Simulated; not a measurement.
Geometry relaxation, with input and output: GaN (part 2 of 2)

GaN (slab, 8 atoms in the cell); DFT PBEsol, scalar-relativistic, plane waves, PAW, no spin polarisation; cutoff 420 eV, 8×8×1 k-mesh, Gaussian smearing of 0.05 eV. The structure derives from a Materials Project entry. The input holds or restrains some coordinates. It belongs to a series of runs on one base structure; here: clean slab, lower half held.

Geometry of the input (Å; fractional positions):
```
3.1807  0.0000  0.0000
0.0000  3.1807  0.0000
0.0000  0.0000  24.8719
N  0.0000  0.5000  0.3418
Ga 0.5000  0.5000  0.3870
N  0.5000  0.0000  0.4322
Ga 0.0000  0.0000  0.4774
N  0.0000  0.5000  0.5226
Ga 0.5000  0.5000  0.5678
N  0.5000  0.0000  0.6130
Ga 0.0000  0.0000  0.6582
```

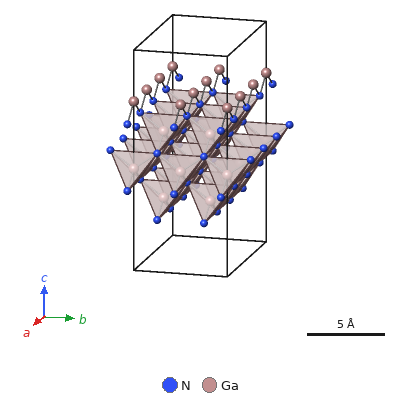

*The geometry at step 2 of the log (polyhedral view of the 3 × 2 repeat of the cell, with the vacuum cut short, seen slightly off an axis; polyhedra are completed across the faces of the cell).*

The program's output, continued:
```
SCF iter   1: F=—  HF=-16485.483028 eV  |F-HF|=—  |Δ(HF+E_count)|=         —  Δρ=1.35e-3  dr2=3.86e-2  ethr=2.77e-4  p=0.170 e·Å  D=1.22e-1 V/Å  ΔV_dip=-3.04 eV  dr2_dipole=1.76e-2  V_vac-E_F(+/−)=5.29/8.33 eV  ⟨swp⟩=3.0  Hψ=2083  notcnv=0  defer=72
efield: sawtooth ramp at fractional position 0.9800 (handed on by an earlier solve), width 0.0400; the density the first Hamiltonian is built on has a dipole p = 0.170 e·Å; the dipole correction subtracts the counter field D = 1.22e-1 V/Å, which shifts the + side's vacuum level by -3.04 eV against the − side's; the planar-averaged density in the ramp window peaks in size at 8.3e-6 e/Å³
preconditioner: auto → LDOS  [metal: Δε(μ)=0.024 eV  Ē_g=15.065 eV  σ=0.050 eV  W_gap=0.25  n_scr=44 (ndim 8)  ℏωp=19.9 eV  f_vac=0.564  D(μ)=7.29/eV (n_scr^D=54)  β→1.0]
SCF iter   2: F=—  HF=-16485.481940 eV  |F-HF|=—  |Δ(HF+E_count)|=   1.09e-3  Δρ=5.52e-4  dr2=3.84e-3  ethr=5.36e-5  p=0.169 e·Å  D=1.22e-1 V/Å  ΔV_dip=-3.03 eV  dr2_dipole=1.55e-3  V_vac-E_F(+/−)=5.29/8.32 eV  ⟨swp⟩=1.4  Hψ=1317  notcnv=0  defer=72
SCF iter   3: F=—  HF=-16485.481858 eV  |F-HF|=—  |Δ(HF+E_count)|=   8.23e-5  Δρ=1.58e-4  dr2=1.29e-4  ethr=5.34e-6  p=0.170 e·Å  D=1.22e-1 V/Å  ΔV_dip=-3.03 eV  dr2_dipole=3.42e-6  V_vac-E_F(+/−)=5.29/8.33 eV  ⟨swp⟩=2.0  Hψ=1293  notcnv=0  defer=72
SCF iter   4: F=—  HF=-16485.481851 eV  |F-HF|=—  |Δ(HF+E_count)|=   6.96e-6  Δρ=1.05e-4  dr2=1.06e-4  ethr=1.79e-7  p=0.170 e·Å  D=1.22e-1 V/Å  ΔV_dip=-3.03 eV  dr2_dipole=3.16e-5  V_vac-E_F(+/−)=5.29/8.32 eV  ⟨swp⟩=2.3  Hψ=1939  notcnv=0  defer=72
SCF iter   5: F=—  HF=-16485.481844 eV  |F-HF|=—  |Δ(HF+E_count)|=   6.41e-6  Δρ=5.23e-5  dr2=1.56e-5  ethr=1.47e-7  p=0.170 e·Å  D=1.22e-1 V/Å  ΔV_dip=-3.03 eV  dr2_dipole=9.48e-7  V_vac-E_F(+/−)=5.29/8.32 eV  ⟨swp⟩=2.0  Hψ=1772  notcnv=0  defer=72
SCF iter   6: F=-16485.481841 eV  HF=-16485.481840 eV  |F-HF|=1.74e-6  |Δ(HF+E_count)|=   4.43e-6  Δρ=1.74e-5  dr2=1.52e-6  ethr=6.15e-9  p=0.170 e·Å  D=1.22e-1 V/Å  ΔV_dip=-3.04 eV  dr2_dipole=1.05e-7  V_vac-E_F(+/−)=5.29/8.32 eV  ⟨swp⟩=21.1  Hψ=12950  notcnv=0
SCF 3 converged in 6 iterations: F = -16485.481841 eV  dr2 = 1.52e-6
relax step   3: F+E_penalty+E_count = -16485.48184144 eV  Δ(F+E_penalty+E_count) = -4.265e-3 eV  max|allowed force component| = 9.232e-3 eV/Å  Δτ_max = 0.0307 Å  (6 SCF iters, dr2 threshold 4.43e-6 eV, accepted)
iter 1 solved again at ethr=2.11e-9 eV; its pass at ethr=3.10e-3 eV (dr2=1.52e-6 eV) is discarded
SCF iter   1: F=—  HF=-16485.481835 eV  |F-HF|=—  |Δ(HF+E_count)|=         —  Δρ=1.74e-5  dr2=1.52e-6  ethr=2.11e-9  p=0.170 e·Å  D=1.22e-1 V/Å  ΔV_dip=-3.04 eV  dr2_dipole=1.03e-7  V_vac-E_F(+/−)=5.29/8.32 eV  ⟨swp⟩=1.0  Hψ=2800  notcnv=0
efield: sawtooth ramp at fractional position 0.9800 (handed on by an earlier solve), width 0.0400; the density the first Hamiltonian is built on has a dipole p = 0.170 e·Å; the dipole correction subtracts the counter field D = 1.22e-1 V/Å, which shifts the + side's vacuum level by -3.04 eV against the − side's; the planar-averaged density in the ramp window peaks in size at 8.2e-6 e/Å³
preconditioner: auto → LDOS  [metal: Δε(μ)=0.011 eV  Ē_g=15.069 eV  σ=0.050 eV  W_gap=0.12  n_scr=44 (ndim 8)  ℏωp=19.9 eV  f_vac=0.564  D(μ)=6.96/eV (n_scr^D=52)  β→1.0]
SCF iter   2: F=—  HF=-16485.481842 eV  |F-HF|=—  |Δ(HF+E_count)|=   7.30e-6  Δρ=1.09e-5  dr2=6.87e-7  ethr=2.11e-9  p=0.170 e·Å  D=1.22e-1 V/Å  ΔV_dip=-3.04 eV  dr2_dipole=7.57e-8  V_vac-E_F(+/−)=5.29/8.32 eV  ⟨swp⟩=2.0  Hψ=1847  notcnv=0
SCF iter   3: F=—  HF=-16485.481843 eV  |F-HF|=—  |Δ(HF+E_count)|=   1.02e-7  Δρ=8.70e-6  dr2=5.13e-7  ethr=9.54e-10  p=0.170 e·Å  D=1.22e-1 V/Å  ΔV_dip=-3.04 eV  dr2_dipole=1.16e-7  V_vac-E_F(+/−)=5.29/8.32 eV  ⟨swp⟩=2.0  Hψ=1875  notcnv=0
SCF iter   4: F=—  HF=-16485.481842 eV  |F-HF|=—  |Δ(HF+E_count)|=   1.09e-7  Δρ=3.23e-6  dr2=1.02e-7  ethr=7.12e-10  p=0.170 e·Å  D=1.22e-1 V/Å  ΔV_dip=-3.04 eV  dr2_dipole=4.99e-9  V_vac-E_F(+/−)=5.29/8.32 eV  ⟨swp⟩=2.1  Hψ=1848  notcnv=0
SCF iter   5: F=-16485.481843 eV  HF=-16485.481842 eV  |F-HF|=7.47e-8  |Δ(HF+E_count)|=   3.66e-8  Δρ=1.96e-6  dr2=4.33e-8  ethr=1.39e-10  p=0.170 e·Å  D=1.22e-1 V/Å  ΔV_dip=-3.04 eV  dr2_dipole=2.95e-9  V_vac-E_F(+/−)=5.29/8.32 eV  ⟨swp⟩=14.0  Hψ=8716  notcnv=0
SCF 4 converged in 5 iterations: F = -16485.481843 eV  dr2 = 4.33e-8
relax step   4: F+E_penalty+E_count = -16485.48184253 eV  Δ(F+E_penalty+E_count) = -1.092e-6 eV  max|allowed force component| = 9.650e-3 eV/Å  Δτ_max = 0.0000 Å  (5 SCF iters, accepted)
WARN: The output density's exchange-correlation potential varies sharply where the density is thin. Do not read a vacuum level from v_tot or v_xc, or from such a field of the output density. On a cell that repeats whose density bears no net charge and no dipole along the vacuum's axis use v_es (v_loc + v_h of the components); under efield.dipole_correction with no amplitude use v_es + v_field, which holds any external_charges[].barrier, or the levels of the report's work_function block, which leave it out; under a non-zero efield.amplitude the vacuum is tilted and has no level; on a cell that repeats and bears such a dipole with no correction it is tilted too, and efield.dipole_correction with no amplitude gives each side of its ramp a level where efield: is served; in a cell that repeats whose density bears a net charge (total_charge, or a fill off its count) it is curved and has none; of a slab under crystal.periodic whose density bears no net charge use v_es, which has a level on each side, short of where the two are joined; of another it falls or rises all the way out and has none; of a slab beside external_charges read slab_vacuum_level instead, which it has where they leave it neutral. The grid or the basis barely resolves most such structure, and the values can differ between equally converged runs; as a rule a tighter scf.convergence.dr2_threshold does not remove it. Where the density itself ripples (under the LDA too) a higher basis.ecutwfc lessens it. The files hold the spikes' plane waves up to the density's cutoff. Files: v_tot_of_output_density and the like, and their columns of v_z.tsv (output.write_potential); v_xc_of_output_density and the like, and their columns of v_comp_z.tsv (output.write_potential_components). Measured: with its Gaussian average of σ = 0.25 Å subtracted twice, the exchange-correlation potential is over 0.1 eV at 14 of the grid points where the equally averaged density (valence and model cores) is under 1e-3 e/Å³, and 0.181 eV at the most among them, at an averaged density of 1.7e-7 e/Å³. The input density's (outcome.potential() and, of a run that writes arrays, v_tot and v_xc) is over 0.1 eV, so measured, at 472 points of its own thin density, 0.204 eV at the most. See output.write_potential in the manual, Limitations
SCF converged after 5 iterations
Free energy (F): -16485.481843 eV
Harris-Foulkes:  -16485.481842 eV  (|F-HF|=7.47e-8)
Internal energy: -16485.473137 eV  (E = F + TS)
E sigma→0 (E₀):  -16485.477490 eV
Entropy (-TS):   -0.008705 eV (-1.088 meV/atom)
Fermi energy:    -0.650365 eV
Dipole field:    D = 0.121982 V/Å  (p = 0.169627 e·Å, saw-weighted, corrected)
Work function:   Φ+ = 5.2895 eV   Φ− = 8.3234 eV
Levels:          The Fermi level and band energies are counted from a zero that moves with the ramp; work functions are not
--- Per-component energies (eV) ---
  E_band       = -790.171786
  E_kinetic    = 974.024907
  E_local      = -85776.918705  (includes V_loc(G=0)·N_el)
  E_nonlocal   = 1898.765307
  E_hartree    = 42191.351925
  E_xc         = -505.787630
  E_vxc        = -528.410020  (∫ρ·V_xc dr)
  E_paw        = -8297.175031  (= ΣΔE_a)
  E_vpaw       = -1737.962517  (= ΣTr[D̂ρ^β])
  E_aug_tail   = 0.000217  (compensation charges beyond the density's cutoff)
  E_efield     = 0.010346  (sawtooth field / dipole correction)
  E_vefield    = -2.334262  (∫n·V_field dr)
  E_ewald      = 33026.691221
  E_core_change = 3.564307  (= ΣΔE_core)
  E_smearing   = -0.008705  (= −TS)
  E_closure    = -0.000000  (closes the sum)
  Σ components = -16485.481843   (vs F -16485.481843, Δ=0.00e0)
--- Forces (eV/Å), atoms counted from 1 ---
  atom   1  N      0.00000000     0.00000000     1.37768192
  atom   2  Ga     0.00000000     0.00000000    -1.83151815
  atom   3  N      0.00000000     0.00000000     0.79798294
  atom   4  Ga     0.00000000     0.00000000    -0.34730245
  atom   5  N      0.00000000     0.00000000     0.00309509
  atom   6  Ga     0.00000000     0.00000000     0.00734095
  atom   7  N      0.00000000     0.00000000     0.00233265
  atom   8  Ga     0.00000000     0.00000000    -0.00965008
  max |Σ_I F_I| component: 3.71e-5 eV/Å
--- Band table (eV; the first three rows and the last of 25) ---
  k-point 0: bands = ["-17.0663", "-16.5399", "-16.1789", "-15.0858", "-15.0370", "-15.0258", "-15.0086", "-14.9413", "-14.8411", "-14.8372", "-14.7961", "-14.6438", "-14.6304", "-14.5406", "-14.5278", "-14.5225", "-14.4517", "-14.3298", "-13.7905", "-13.7693", "-13.7235", "-13.5581", "-13.5504", "-12.2040", "-7.3508", "-5.6820", "-3.7560", "-3.7547", "-3.7186", "-2.8328", "-2.8004", "-1.9431", "-1.8379", "-1.8216", "-0.7175", "-0.6411", "0.1461", "1.4520", "2.2096", "2.8597", "4.3939", "4.9856", "5.4210", "5.7421"]
  k-point 1: bands = ["-16.9730", "-16.5061", "-16.1551", "-15.0664", "-15.0346", "-15.0288", "-14.9984", "-14.9485", "-14.8408", "-14.8330", "-14.7815", "-14.6398", "-14.6273", "-14.5424", "-14.5210", "-14.4642", "-14.4322", "-14.3382", "-13.7946", "-13.7219", "-13.6916", "-13.5596", "-13.4635", "-12.1590", "-7.2213", "-5.9259", "-4.4760", "-4.1178", "-3.6319", "-3.0774", "-2.7495", "-2.6748", "-1.9269", "-1.2784", "-0.7069", "-0.6521", "-0.1962", "1.9570", "2.5887", "3.2610", "4.6404", "5.1150", "5.7058", "5.8634"]
  k-point 2: bands = ["-16.7522", "-16.4421", "-16.0909", "-15.0545", "-15.0289", "-15.0237", "-14.9746", "-14.9657", "-14.8406", "-14.8195", "-14.7124", "-14.6612", "-14.5878", "-14.5185", "-14.4981", "-14.3995", "-14.3578", "-14.2776", "-13.7180", "-13.6771", "-13.6130", "-13.5815", "-13.1844", "-12.0986", "-7.0345", "-6.7311", "-5.7091", "-4.9272", "-3.9440", "-3.2925", "-2.7961", "-2.5387", "-1.9147", "-1.2168", "-0.8267", "-0.6897", "-0.5801", "2.6238", "2.9062", "3.8958", "4.1335", "5.2440", "5.5433", "6.4085"]
  k-point 24: bands = ["-16.3419", "-16.2506", "-15.8389", "-15.0867", "-15.0409", "-15.0308", "-14.8673", "-14.8513", "-14.7945", "-14.7142", "-14.6652", "-14.5927", "-14.4989", "-14.4431", "-14.3870", "-14.3507", "-14.0604", "-13.7278", "-13.6148", "-13.5546", "-12.8429", "-12.6606", "-12.1359", "-11.4684", "-7.4740", "-7.1752", "-6.4106", "-6.4057", "-4.7520", "-4.7203", "-4.6540", "-4.4438", "-4.0266", "-3.2483", "-1.3625", "-1.3215", "-0.3779", "0.6662", "2.7930", "3.6536", "5.2620", "5.5687", "5.9372", "6.1746"]
--- Relaxed structure (4 steps of the walk, 4 accepted, 0 SCFs on fresh bases) ---
  F+E_penalty+E_count = -16485.48184253 eV   max|allowed force component| = 9.650e-3 eV/Å
  atoms:
    - { symbol: N, position: [0.0, 0.5, 0.34175109499999995] }
    - { symbol: Ga, position: [0.5, 0.5, 0.38696506779999995] }
    - { symbol: N, position: [0.5, 0.0, 0.43217904069999996] }
    - { symbol: Ga, position: [0.0, 0.0, 0.4773930136] }
    - { symbol: N, position: [0.0, 0.5, 0.5234878642739677] }
    - { symbol: Ga, position: [0.5, 0.5, 0.5679422849815402] }
    - { symbol: N, position: [0.5, 0.0, 0.6140613133408995] }
    - { symbol: Ga, position: [0.0, 0.0, 0.6614544959221816] }
```

Trajectory as extended XYZ (Å, eV, eV/Å), 4 frames, from step=1 to step=4:
```
8
Lattice="3.1807 0.0000 0.0000 0.0000 3.1807 0.0000 0.0000 0.0000 24.8719" Properties=species:S:1:pos:R:3:forces:R:3 step=1 energy=-16485.45574
N     0.0000    1.5904    8.5000    0.0000   0.0000   1.3705
Ga    1.5904    1.5904    9.6246    0.0000   0.0000  -1.8205
N     1.5904    0.0000   10.7491    0.0000   0.0000   0.7787
Ga    0.0000    0.0000   11.8737    0.0000   0.0000  -0.5703
N     0.0000    1.5904   12.9982    0.0000   0.0000   0.4323
Ga    1.5904    1.5904   14.1228    0.0000   0.0000  -0.5357
N     1.5904    0.0000   15.2473    0.0000   0.0000  -0.3203
Ga    0.0000    0.0000   16.3719    0.0000   0.0000   0.6650
8
Lattice="3.1807 0.0000 0.0000 0.0000 3.1807 0.0000 0.0000 0.0000 24.8719" Properties=species:S:1:pos:R:3:forces:R:3 step=2 energy=-16485.47758
N     0.0000    1.5904    8.5000    0.0000   0.0000   1.3764
Ga    1.5904    1.5904    9.6246    0.0000   0.0000  -1.8283
N     1.5904    0.0000   10.7491    0.0000   0.0000   0.7895
Ga    0.0000    0.0000   11.8737    0.0000   0.0000  -0.4542
N     0.0000    1.5904   13.0096    0.0000   0.0000   0.2107
Ga    1.5904    1.5904   14.1243    0.0000   0.0000  -0.2025
N     1.5904    0.0000   15.2645    0.0000   0.0000  -0.1584
Ga    0.0000    0.0000   16.4209    0.0000   0.0000   0.2663
8
Lattice="3.1807 0.0000 0.0000 0.0000 3.1807 0.0000 0.0000 0.0000 24.8719" Properties=species:S:1:pos:R:3:forces:R:3 step=3 energy=-16485.48184
N     0.0000    1.5904    8.5000    0.0000   0.0000   1.3776
Ga    1.5904    1.5904    9.6246    0.0000   0.0000  -1.8315
N     1.5904    0.0000   10.7491    0.0000   0.0000   0.7981
Ga    0.0000    0.0000   11.8737    0.0000   0.0000  -0.3476
N     0.0000    1.5904   13.0201    0.0000   0.0000   0.0037
Ga    1.5904    1.5904   14.1258    0.0000   0.0000   0.0073
N     1.5904    0.0000   15.2729    0.0000   0.0000   0.0021
Ga    0.0000    0.0000   16.4516    0.0000   0.0000  -0.0092
8
Lattice="3.1807 0.0000 0.0000 0.0000 3.1807 0.0000 0.0000 0.0000 24.8719" Properties=species:S:1:pos:R:3:forces:R:3 step=4 energy=-16485.48184
N     0.0000    1.5904    8.5000    0.0000   0.0000   1.3777
Ga    1.5904    1.5904    9.6246    0.0000   0.0000  -1.8315
N     1.5904    0.0000   10.7491    0.0000   0.0000   0.7980
Ga    0.0000    0.0000   11.8737    0.0000   0.0000  -0.3473
N     0.0000    1.5904   13.0201    0.0000   0.0000   0.0031
Ga    1.5904    1.5904   14.1258    0.0000   0.0000   0.0073
N     1.5904    0.0000   15.2729    0.0000   0.0000   0.0023
Ga    0.0000    0.0000   16.4516    0.0000   0.0000  -0.0097
```

Results in brief:

| quantity | value |
| --- | --- |
| outcome | converged under the restraints of the input |
| electrons treated | 72 |
| free energy | −16485.4818 eV |
| work function, top face | 5.29 eV |
| work function, bottom face | 8.32 eV |
| Fermi energy | −0.650 eV |
| gap on the k-point mesh | none (metallic) |
| final volume | 251.63 Å³ |
| work function (upper face) | 5.29 eV |
| largest force (length of the vector) at the end, held atoms and coordinates included | 1.832 eV/Å |
| hardware | 2 threads of Intel Xeon @ 2.50GHz (Skylake/Cascade Lake), 189 GiB of memory available, shared host |
| wall time | 1.9 min (CPU time 3.6 min) |
| peak memory | 0.62 GiB |

The program warns: the exchange-correlation potential is rough where the density is thin.
